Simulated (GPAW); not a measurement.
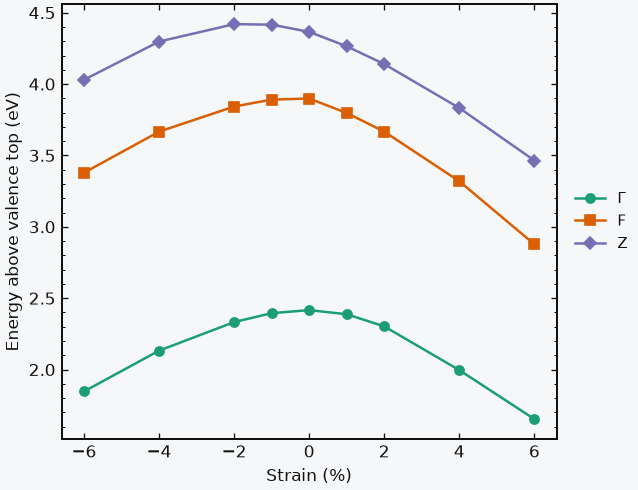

Lowest conduction level at each named k point, counted from the valence-band top at Z.

System: BaTiO3, space group R3m (No. 160), 5 atoms in the primitive cell; unstrained, a = 5.655 Å, c = 6.955 Å (hexagonal axes). The cell is strained along x and y by the value listed, with the other lengths changed so as to keep the volume. The atoms keep their fractional positions. Computed with GPAW: PBE, GPAW PAW data sets (gpaw-data 1.2.1), no spin polarisation, no spin-orbit coupling, 4×4×4 k mesh, 800 eV cutoff, Fermi-Dirac smearing of 0.05 eV.

Q: How does each level move from −6 % to +6 %?

A: Γ goes from 1.85 through a maximum of 2.42 eV near 0 % to 1.65 eV, F goes from 3.38 through a maximum of 3.90 eV near 0 % to 2.88 eV and Z goes from 4.03 through a maximum of 4.42 eV near −2 % to 3.46 eV.

Q: Which of these conduction levels is lowest, and does that change?

A: The lowest is the one at Γ, over the whole range, so among these points the gap stays indirect.

The values:
```csv
strain,Γ (eV),F (eV),Z (eV),gap on the mesh (eV)
−6 %,1.85,3.38,4.03,1.85
−4 %,2.13,3.67,4.30,2.13
−2 %,2.33,3.84,4.42,2.33
−1 %,2.40,3.89,4.42,2.40
0 %,2.42,3.90,4.37,2.42
+1 %,2.39,3.80,4.26,2.39
+2 %,2.30,3.67,4.14,2.30
+4 %,2.00,3.32,3.83,2.00
+6 %,1.65,2.88,3.46,1.65
```

The valence top at Z is twofold at −6 % and single at +6 %, so the reference level changes its character along the series. The k mesh is coarse. LDA, GGA and most meta-GGA functionals understate gaps. Most measured crystals of this composition in the Crystallography Open Database have another space group (No. 99). L is left out: the lowest level there has a kink along the series, as when two levels cross.

Run times: 9 timed runs behind this (PBE single point; inputs of 5 atoms) needed 34 s of wall time each, on one thread of Arm Neoverse V1. The hosts were shared with other jobs.
